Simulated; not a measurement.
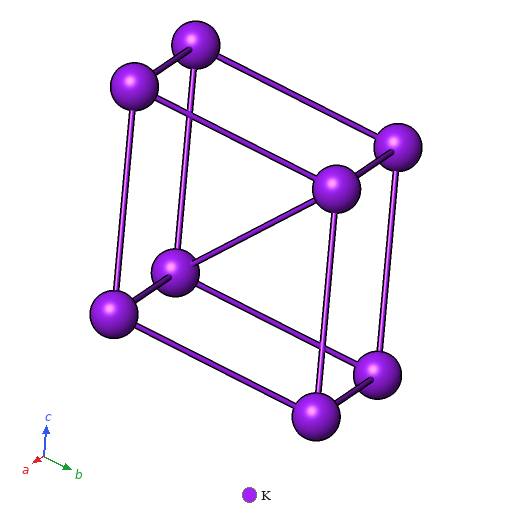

System: K, space group Im-3m (No. 229). The picture shows the cell.

Starting cell:
```yaml
crystal:
  lattice:
    - [-2.61800, 2.61800, 2.61800]
    - [2.61800, -2.61800, 2.61800]
    - [2.61800, 2.61800, -2.61800]
  atoms:
    - { symbol: K, position: [0.00000, 0.00000, 0.00000] }
```

Calculation: deformation of a crystal at fixed volume, lengths along the axis scaled against those across it, fractional coordinates fixed, by plane-wave density functional theory with PAW datasets, free energies less that of the undisturbed cell, pressure positive in compression; scalar-relativistic. Level: PBE, no spin polarisation.

- wave cutoff: 420 eV
- k mesh: 14×14×14
- occupations: Gaussian
- smearing width: 0.15 eV
- k shift: (0, 0, 0) (mesh steps)
- start: as given
- path: trigonal
- axis direction: (0.5774, 0.5774, 0.5774) (Cartesian unit vector)

What does the calculation give for the energy change and pressure against relative axial ratio? The relative axial ratio takes the values 0.50, 0.60, 0.71, 0.85, 0.93, 1.00, 1.08, 1.20, 1.41, 1.70, 2.00.

The energy change is 762 meV/atom at relative axial ratio 0.50 and 111 meV/atom at 2.00; the lowest computed point is at relative axial ratio 1.00 (0 meV/atom). The pressure goes from 1.648 GPa at relative axial ratio 0.50 to 0.333 GPa at 2.00, not monotonically, with a low of 0.104 GPa at 1.00.

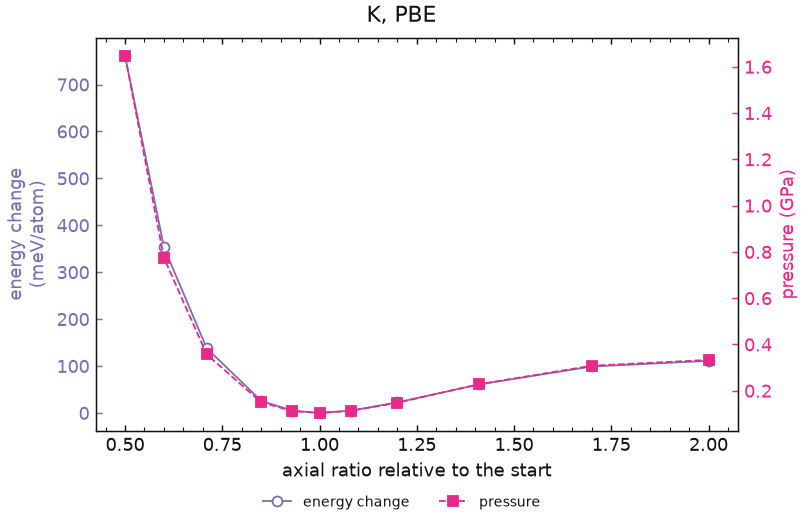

Limits of the calculation: reference crystal is not relaxed.

Cost: 11 of the runs behind this (PBE single point) needed 3.9 to 13 s of wall time each (median 9.8 s), on one thread of Arm Neoverse N1 or Arm Neoverse V1. Launch command: `dft run input.yaml --threads 1 --pin off --max-ram 2560MiB --backend cpu --events-out ev --progress --plain --runs-dir out`. The hosts were shared, so the times are rough. The program was a development build.
